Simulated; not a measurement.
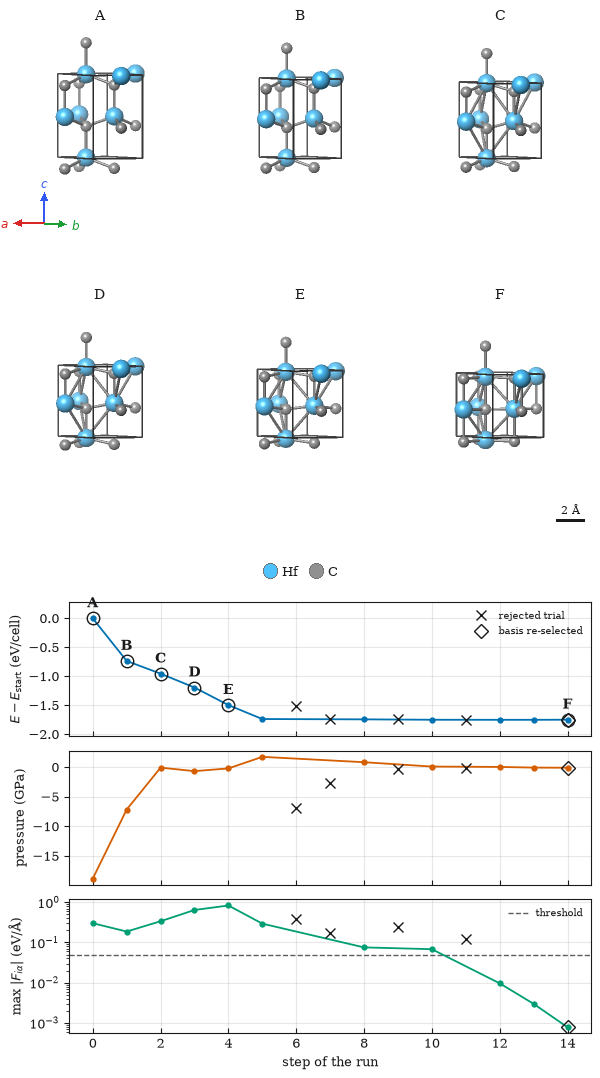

Frames of a relaxation of a crystal of HfC (a generated structure, set up in P6_3mc) (coarse preliminary run), marked on the history of the run. Style: ball-and-stick. Shown: the cell of the calculation, from a free direction.

Case: Si → Hf on all its sites, cell and atoms relaxed.

Method: DFT PBE, scalar-relativistic, plane waves, PAW. Set-up: plane-wave cutoff 420 eV; k-point mesh 6 × 6 × 4; occupations gaussian; smearing width 0.1 eV; no spin polarisation; cell and atoms relaxed; force threshold 0.05 eV/Å; at most 60 steps.

**What happens along the run?**

The energy falls by 1.749 eV per cell of the calculation in 9 accepted moves (14 points after the start). The largest force component goes from 0.3 to 0.00078 eV/Å. Pressure: −18.81 GPa at the start and −0.09 GPa at the end. The line search rejected the trial steps at points 6, 7, 9, 11 of the run, counted from 0. At 1 point the geometry stayed and the basis and grid were re-selected for the new cell (energy shift of 1.8 meV per cell of the calculation at most each time). The largest moves relative to the cell, 0.25 Å, are those of Hf and C atoms. Largest moves by element: Hf 0.25 Å, C 0.25 Å. Cell: a = b 3.744 → 3.847 Å (+2.8 %), c 6.144 → 4.658 Å (−24.2 %). Volume −19.9 %. Some distances before and after: C–Hf 3.835 → 2.402 Å, Hf–Hf 3.756 → 3.218 Å, C–Hf 2.292 → 2.222 Å, C–Hf 2.309 → 2.256 Å. New near contacts form: C–Hf (3.83 → 2.40 Å). Bond angles that change, for instance: C–Hf–C 109.4° → 91.9°, Hf–C–Hf 109.4° → 91.9°, C–Hf–C 109.5° → 119.9°. The space group stays P6_3mc (No. 186). Cost: 98 s on 1 thread of Intel(R) Xeon(R) Platinum 8259CL CPU @ 2.50GHz (Skylake/Cascade Lake), on a shared host, peak memory 0.41 GiB. Energy changes below include the shifts from bases selected anew. From step 0 to 1: Hf and C atoms move most (0.02 Å), volume −10.6 %, energy −0.735 eV per cell of the calculation. From step 1 to 2: Hf and C atoms move most (0.03 Å), volume −5.3 %, energy −0.220 eV per cell of the calculation. From step 2 to 3: Hf and C atoms move most (0.06 Å), volume −1.4 %, energy −0.239 eV per cell of the calculation. From step 3 to 4: Hf and C atoms move most (0.06 Å), volume −2.3 %, energy −0.303 eV per cell of the calculation. From step 4 to 14: Hf and C atoms move most (0.10 Å), volume −1.8 %, energy −0.252 eV per cell of the calculation.

```
step  E − E(0), meV/atom  largest force component, eV/Å  pressure, GPa  volume, Å³/atom                      note
   0                0.00                         0.3018         -18.81           18.641                          
   1             -183.74                         0.1873          -7.15           16.671                          
   2             -238.62                         0.3379          -0.07           15.783                          
   3             -298.40                         0.6439          -0.66           15.563                          
   4             -374.10                         0.8332          -0.20           15.198                          
   5             -434.32                         0.2944           1.75           14.826                          
   6             -377.29                         0.3784          -6.94           15.548                  rejected
   7             -432.42                         0.1731          -2.64           15.111                  rejected
   8             -435.69                         0.0755           0.85           14.858                          
   9             -435.00                         0.2467          -0.36           14.975                  rejected
  10             -437.41                         0.0682           0.11           14.907                          
  11             -437.12                         0.1212          -0.06           14.939                  rejected
  12             -437.67                         0.0096           0.05           14.920                          
  13             -437.66                         0.0030          -0.06           14.928                          
  14             -437.21                         0.0008          -0.09           14.928  same geometry, new basis
```
